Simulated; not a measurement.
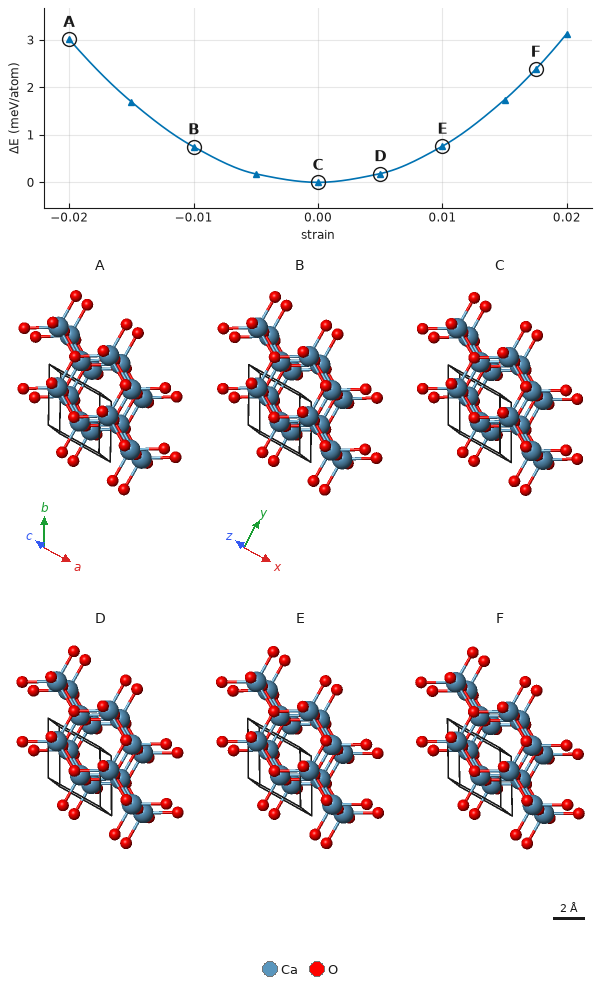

Crystalline CaO (P6_3/mmc): the cell is strained along x and oppositely along y, with the atoms kept at their fractional coordinates. x, y and z are the Cartesian axes of the input. The lettered frames are marked on the plot. The picture is a ball-and-stick view of the cell of the calculation, repeated 2 × 2 × 2 with one cell outlined, seen along the c axis, with a slight tilt.

Theory: DFT PBEsol, scalar-relativistic, plane waves, PAW. Set-up: plane-wave cutoff 420 eV; k-point mesh 9 × 9 × 6; occupations gaussian; smearing width 0.05 eV; no spin polarisation. Energies (free energies at the smearing named) are counted from the cell as listed in its source, which wasn't relaxed.

> Describe the profile.

The lowest computed point lies at the strain 0.00 (0.00 meV/atom). At the ends of the scan the energy is 3.01 meV/atom (−0.02) and 3.14 meV/atom (0.02). The unrelaxed reference is under a pressure of −2.4 GPa. The distortion takes the space group from P6_3/mmc to Cmcm. At the strain −0.02 the cell of the drawing goes a 3.992 → 3.912 Å, b 3.992 → 4.032 Å, γ 120.0° → 119.0°.

The computed points:

```tsv
strain	ΔE (meV/atom)
−0.0200	3.01
−0.0150	1.70
−0.0100	0.75
−0.0050	0.18
0.0000	0.00
0.0050	0.18
0.0100	0.76
0.0150	1.74
0.0175	2.38
0.0200	3.14
```

Time and hardware: 10 of the runs behind this (PBEsol single point; inputs of 4 atoms) took 1.5 to 3 s of wall time each (median 2.8 s), on one thread (processor not recorded). The program was a development build.
